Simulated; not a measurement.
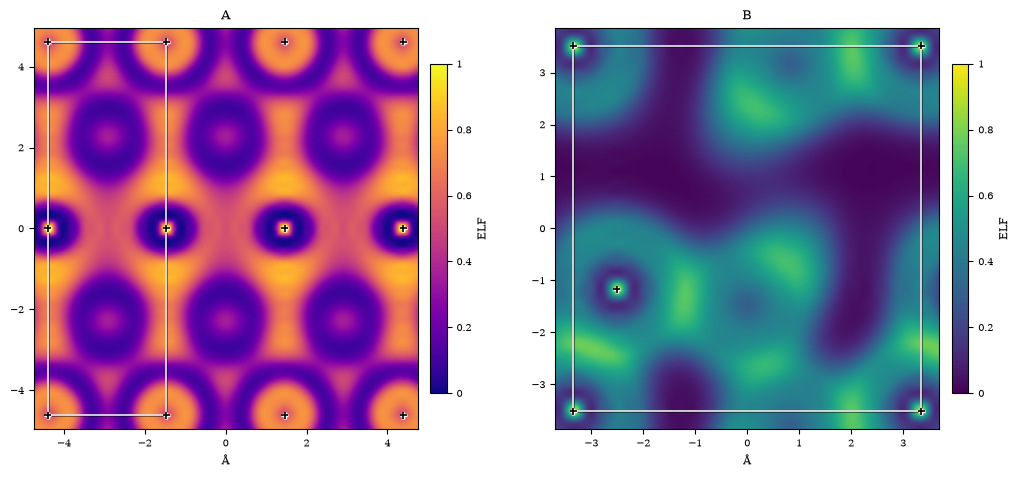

The electron localisation function of 2 systems, each on a plane through atoms (crosses mark nuclei in the plane).

All numbers below come from DFT PBE, scalar-relativistic, plane waves, PAW.

System 1: Ti$_{3}$Al, the (010) plane of the conventional cell. Space group P-6m2; a cell that goes back to a database of computed crystals (as listed there, or changed since), not necessarily the ambient phase; computed without spin polarisation; PAW files of the earlier set (soft_1).

```cif
data_structure
_symmetry_space_group_name_H-M 'P 1'
_symmetry_Int_Tables_number 1
_cell_length_a 2.9297
_cell_length_b 2.9297
_cell_length_c 9.2315
_cell_angle_alpha 90.000
_cell_angle_beta 90.000
_cell_angle_gamma 120.000
_cell_volume 68.62
loop_
_atom_site_label
_atom_site_type_symbol
_atom_site_fract_x
_atom_site_fract_y
_atom_site_fract_z
_atom_site_occupancy
Ti1 Ti 0.66667 0.33333 0.00000 1
Ti2 Ti 0.33333 0.66667 0.75046 1
Ti3 Ti 0.33333 0.66667 0.24954 1
Al1 Al 0.66667 0.33333 0.50000 1
```

System 2: Ge, the (100) plane of the calculation cell. Space group P2₁; a point of a scan over the structure, not its minimum; a cell that goes back to a database of computed crystals (as listed there, or changed since), not necessarily the ambient phase; not relaxed (largest force 0.5 eV/Å); PAW files of the earlier set (soft_1).

```
Ge
1.0
    -4.05849    0.00000    0.00000
     0.00000    0.00000   -6.69306
     0.00000   -7.02950    0.00000
Ge
8
Direct
  0.07762 0.93721 0.35574
  0.57762 0.93721 0.85574
  0.42238 0.43721 0.14426
  0.92238 0.43721 0.64426
  0.92238 0.56279 0.31093
  0.42238 0.56279 0.81093
  0.57762 0.06279 0.18907
  0.07762 0.06279 0.68907
```

Which map belongs to which system?

Panel A is system 1, Ti$_{3}$Al: the plane holds Ti and Al. Al–Al (2.93 Å): the ELF is about 0.55 at the midpoint. Panel B is system 2, Ge: the plane holds Ge. Ge–Ge (2.49 Å): the ELF peaks at about 0.80 between the atoms.

Of two timed runs behind this (PBE single point; inputs of 4 to 8 atoms), the shorter took 32 s of wall time and the longer 56 s, on 2 to 4 threads of Arm Neoverse N1 or Intel Xeon Platinum 8259CL (Skylake/Cascade Lake). Launch command of the longer: `dft run input.yaml --threads 4 --pin off --max-ram 8192MiB --backend cpu --events-out ev --progress --plain --runs-dir out`. The hosts were shared, and the program was a development build.
